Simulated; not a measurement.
# Calculations on Ta2O5

**1. Relaxation**

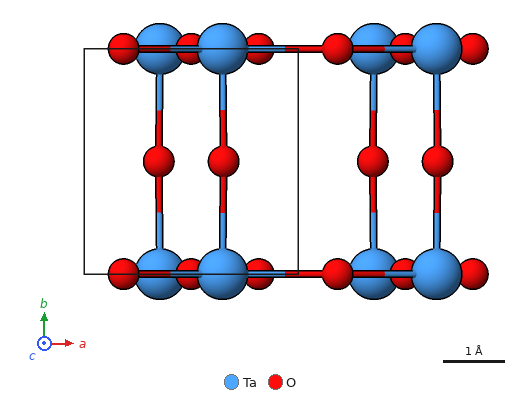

Solid Ta2O5 (set up in P2/m), before the relaxation. The picture is a ball-and-stick view of the cell of the calculation, repeated 2 × 1 × 1 with one cell outlined, seen along the c axis.

Case: relaxed at 30 GPa.

Level of theory: DFT r2SCAN, scalar-relativistic, plane waves, PAW.

Input
```yaml
crystal:
  lattice:
    - [3.7009064927, 0.0, -0.0295114484]
    - [0.0, 3.736015894, 0.0]
    - [-1.8025875738, 0.0, 6.297280958]
  atoms:
    - { symbol: Ta, position: [0.6459683406, 0.0, 0.7920113368] }
    - { symbol: Ta, position: [0.3540316594, 0.0, 0.2079886632] }
    - { symbol: O, position: [0.651502835, 0.5, 0.8034011202] }
    - { symbol: O, position: [0.348497165, 0.5, 0.1965988798] }
    - { symbol: O, position: [0.1844822735, 0.0, 0.8690162221] }
    - { symbol: O, position: [0.8155177265, 0.0, 0.1309837779] }
    - { symbol: O, position: [0.5, 0.0, 0.5] }
basis:
  ecutwfc: 500
kpoints:
  mp_grid: { grid: [6, 6, 4] }
hamiltonian:
  xc: r2scan
scf:
  occupations: { method: gaussian, width: 0.02 }
output:
  forces: true
  stress: true
  eigenvalues: true
relax:
  adjacent_minimum: "off"
  f_tol: 0.008
  max_steps: 50
  cell: { stress_tol: 0.08, p_target: 30.0 }
```

Run as
```bash
dft run input.yaml --threads 2 --pin off --max-ram 5120MiB --backend cpu --events-out ev --progress --plain --runs-dir out
```

Predict the outcome.

Answer. Over 17 accepted moves (21 points after the start) the energy rises by 95.6 meV per atom. With the target pressure of 30 GPa, the enthalpy E + pV changes by −193 meV per atom. Largest force component: 0.11 eV/Å at the start, 0.0032 eV/Å at the end. The pressure goes from 31.09 to 30.01 GPa. The line search rejected the trial steps at points 13, 14 of the run, counted from 0. At 2 points the geometry stayed and the basis and grid were re-selected for the new cell (energy shift of 0.2 meV per atom at most each time). The largest moves relative to the cell, 1.07 Å, are those of O3 and O4. O3 goes roughly along [−3 0 −1]. Largest moves by element: O 1.07 Å, Ta 0.42 Å. The volume changes by −12.4 %, with a 3.701 → 3.621 Å (−2.2 %), b 3.736 → 3.491 Å (−6.6 %), c 6.550 → 7.224 Å (+10.3 %), β 106.4° → 123.6°. Among the contacts that change: Ta1–Ta2 3.203 → 3.413 Å, Ta1–O5 1.913 → 2.038 Å, Ta1–O6 2.130 → 2.035 Å, Ta1–O7 1.835 → 1.906 Å. Bond angles that change, for instance: O5–Ta1–O7 104.7° → 144.9°, O3–Ta1–O3 175.6° → 139.2°, Ta1–O3–Ta1 175.6° → 139.2°. The space group (tolerance 0.01 Å) goes from Cmmm (No. 65) to P2/m (No. 10).

History of the run:

| step | E − E(0), meV/atom | largest force component, eV/Å | pressure, GPa | volume, Å³/atom | note |
| --- | --- | --- | --- | --- | --- |
| 0 | 0.00 | 0.1088 | 31.09 | 12.410 |  |
| 1 | -7.80 | 0.0689 | 29.66 | 12.448 |  |
| 2 | -5.93 | 0.0603 | 29.90 | 12.437 |  |
| 3 | -2.13 | 0.0700 | 30.08 | 12.415 |  |
| 4 | -2.44 | 0.0578 | 30.02 | 12.417 |  |
| 5 | -2.60 | 0.0583 | 30.09 | 12.417 |  |
| 6 | -3.17 | 0.1231 | 29.89 | 12.409 |  |
| 7 | -2.44 | 0.2332 | 28.60 | 12.327 |  |
| 8 | -1.21 | 0.3486 | 27.54 | 12.253 |  |
| 9 | 13.95 | 0.4602 | 27.85 | 11.947 |  |
| 10 | 22.84 | 0.5083 | 26.84 | 11.661 |  |
| 11 | 50.65 | 0.7253 | 28.79 | 11.283 |  |
| 12 | 95.86 | 0.3170 | 30.59 | 10.914 |  |
| 13 | 164.73 | 2.2632 | 30.46 | 10.832 | rejected |
| 14 | 125.62 | 1.1504 | 34.44 | 10.772 | rejected |
| 15 | 90.04 | 0.1824 | 29.56 | 10.910 |  |
| 16 | 93.09 | 0.0391 | 29.69 | 10.882 |  |
| 17 | 96.44 | 0.0331 | 30.09 | 10.863 |  |
| 18 | 96.30 | 0.0017 | 30.01 | 10.864 |  |
| 19 | 96.13 | 0.0065 | 30.25 | 10.864 | same geometry, new basis |
| 20 | 95.63 | 0.0032 | 30.01 | 10.867 |  |
| 21 | 95.62 | 0.0032 | 30.01 | 10.867 | same geometry, new basis |

After the run, drawn alike:

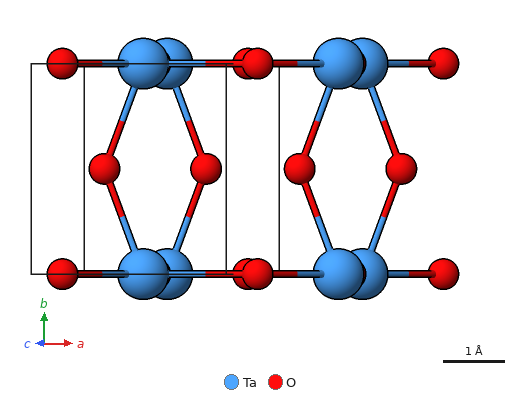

**2. Relaxation**

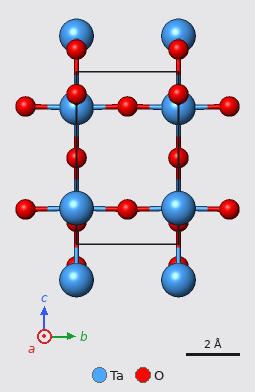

This is the input geometry for a relaxation of a crystal of Ta2O5 (set up in P2/m). Style: ball-and-stick. Shown: the cell of the calculation, along the a axis.

Case: relaxed at -3 GPa.

Method: DFT r2SCAN, scalar-relativistic, plane waves, PAW.

The input:
```yaml
crystal:
  lattice:
    - [3.8741771814, 0.0, -0.0306260673]
    - [0.0, 3.8945104533, 0.0]
    - [-1.8865115278, 0.0, 6.5941253637]
  atoms:
    - { symbol: Ta, position: [0.6456676892, 0.0, 0.7914242666] }
    - { symbol: Ta, position: [0.3543323108, 0.0, 0.2085757334] }
    - { symbol: O, position: [0.649294126, 0.5, 0.7988981279] }
    - { symbol: O, position: [0.350705874, 0.5, 0.2011018721] }
    - { symbol: O, position: [0.1850583609, 0.0, 0.8702266289] }
    - { symbol: O, position: [0.8149416391, 0.0, 0.1297733711] }
    - { symbol: O, position: [0.5, 0.0, 0.5] }
basis:
  ecutwfc: 500
kpoints:
  mp_grid: { grid: [6, 6, 4] }
hamiltonian:
  xc: r2scan
scf:
  occupations: { method: gaussian, width: 0.02 }
output:
  forces: true
  stress: true
  eigenvalues: true
relax:
  adjacent_minimum: "off"
  f_tol: 0.008
  max_steps: 50
  cell: { stress_tol: 0.08, p_target: -3.0 }
```

Launched with:
```bash
dft run input.yaml --threads 2 --pin off --max-ram 5120MiB --backend cpu --events-out ev --progress --plain --runs-dir out
```

Where does the relaxation end?

Answer. The energy falls by 6.4 meV per atom in 2 accepted moves (3 points after the start). With the target pressure of -3 GPa, the enthalpy E + pV changes by −2.4 meV per atom. The largest force component goes from 0.061 to 0.0035 eV/Å. The pressure goes from −6.42 to −3.01 GPa. At 1 point the geometry stayed and the basis and grid were re-selected for the new cell (energy shift of 0.1 meV per atom at most each time). The atoms keep their places relative to the cell (all moves are under 0.005 Å). Cell: a 3.874 → 3.858 Å (−0.4 %), b 3.895 → 3.872 Å (−0.6 %), c 6.859 → 6.825 Å (−0.5 %). Volume −1.5 %. Near-neighbour distances that change, for instance: Ta1–Ta2 3.359 → 3.344 Å, Ta1–O6 2.226 → 2.214 Å, Ta1–O3 1.948 → 1.936 Å, Ta1–O7 1.917 → 1.908 Å. Cost: 50 s on 2 threads of Arm Neoverse V2, on a shared host, peak memory 0.68 GiB.

**3. Series**

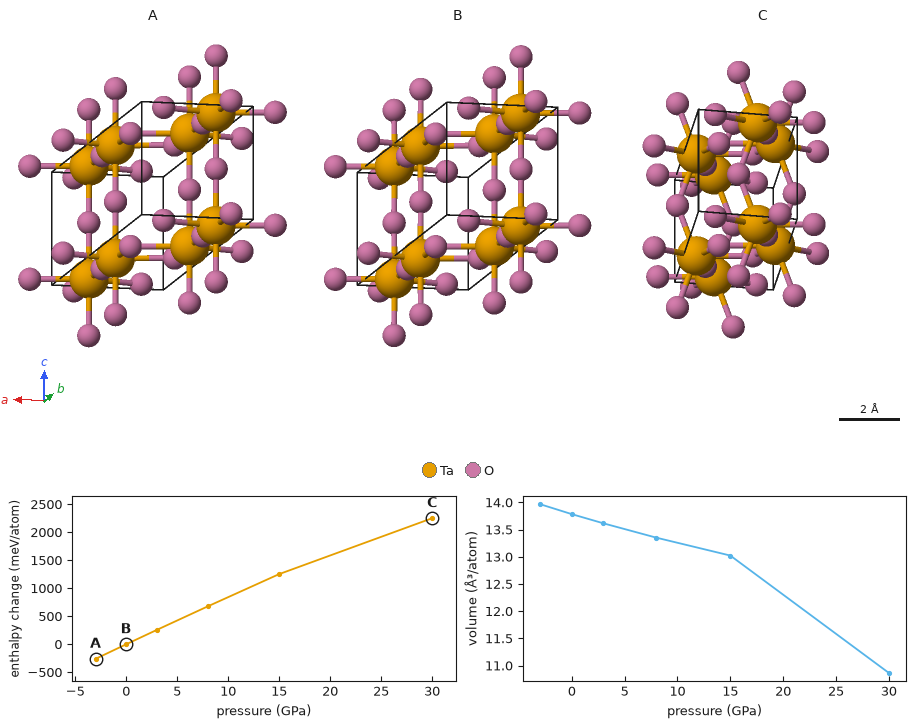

Members of a series of calculations on a crystal of Ta₂O₅ (set up in P2/m), marked on the first curve. Style: ball-and-stick. Shown: the conventional cell (2 times the calculation's cell), from a free direction. Lengths and directions refer to the drawn axes.

Level of theory: DFT r2SCAN, scalar-relativistic, plane waves, PAW. (plane-wave cutoff 500 eV; k-point mesh 6 × 6 × 4; occupations gaussian; smearing width 0.02 eV; no spin polarisation)

Describe the series.

The structure is relaxed at several pressures. A (pressure −3.0 GPa): enthalpy change −260 meV/atom, volume 13.97 Å³ per atom. B (pressure 0.0 GPa): enthalpy change 0.0 meV/atom, volume 13.78 Å³ per atom. C (pressure 30.0 GPa): enthalpy change 2251 meV/atom, volume 10.87 Å³ per atom. The rest compares A with C. The volume changes by −22.2 %, with a 3.858 → 3.621 Å (−6.1 %), b 13.093 → 12.804 Å (−2.2 %), c 3.872 → 3.491 Å (−9.8 %), γ 90.0° → 70.0°. Near-neighbour distances before and after: O–Ta 2.214 → 2.035 Å, O–Ta 1.997 → 1.900 to 2.038 Å, O–Ta 1.936 → 1.862 Å.
